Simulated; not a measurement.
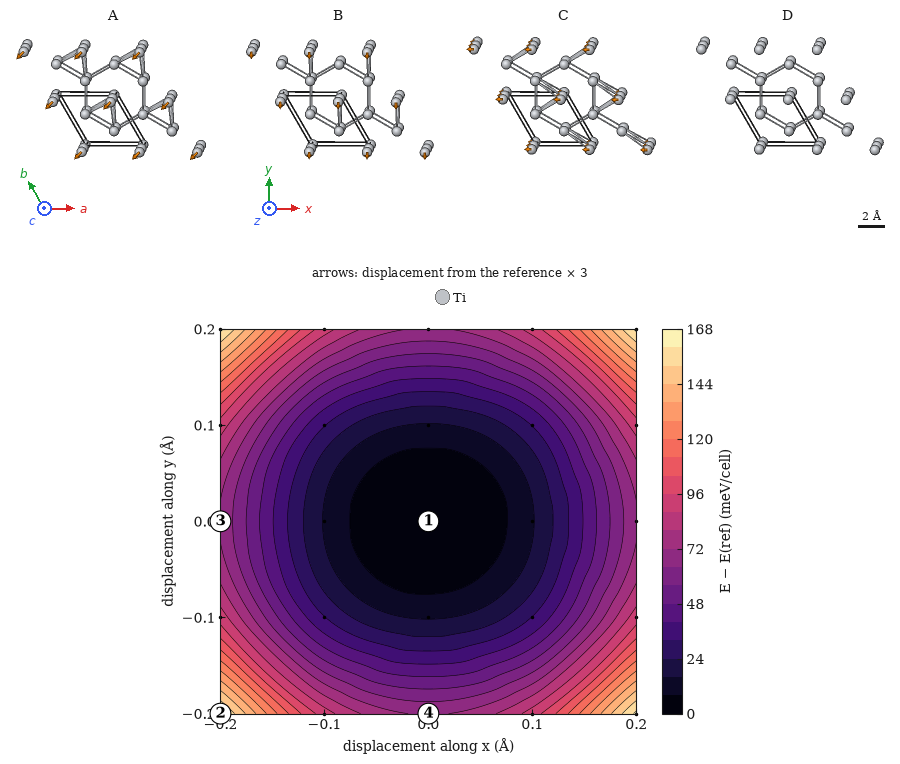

Energy scan for a crystal of Ti (P6/mmm), in which a Ti atom (one in each cell of 3 atoms) is moved over the plane of the Cartesian directions x and y, all else fixed. The map is interpolated between the computed points (dots). The frames are shuffled; each belongs to one numbered point. The picture is a ball-and-stick view of the cell of the calculation, repeated 2 × 2 × 2 with one cell outlined, seen nearly along the normal of the scanned plane. Orange arrows: displacements from the reference.

These are results of DFT r2SCAN, scalar-relativistic, plane waves, PAW, not measurements. Settings: plane-wave cutoff 500 eV; k-point mesh 12 × 12 × 16; occupations gaussian; smearing width 0.15 eV; no spin polarisation. Energies (free energies at the smearing named) are counted from the relaxed crystal.

Which frame belongs to which numbered point?

Answer. Point 1 is frame D, at (0.00, 0.00) and 0.0 meV/cell; 2 is frame A, at (−0.20, −0.20) and 162.0 meV/cell; 3 is frame C, at (−0.20, 0.00) and 70.9 meV/cell; 4 is frame B, at (0.00, −0.20) and 71.2 meV/cell. In pairs of (displacement along x (Å); displacement along y (Å)): the lowest computed point lies at (0.00, 0.00) (0.0 meV/cell), the highest at (−0.20, −0.20), (0.20, 0.20), (0.20, −0.20), (−0.20, 0.20) (162.0 meV/cell).  Over the ranges scanned the energy rises by about as much along both axes.

Cost: 9 of the runs behind this (r2SCAN single point; inputs of 3 atoms) took 15 to 56 s of wall time each (median 26 s), on 1 to 2 threads of Intel Xeon at 2.5 GHz (Skylake/Cascade Lake) or virtual AMD Turin (Zen 5). Launch command of the longest: `dft run input.yaml --threads 1 --pin off --max-ram 2560MiB --backend cpu --events-out ev --progress --plain --runs-dir out`. The hosts were shared, and the program was a development build.
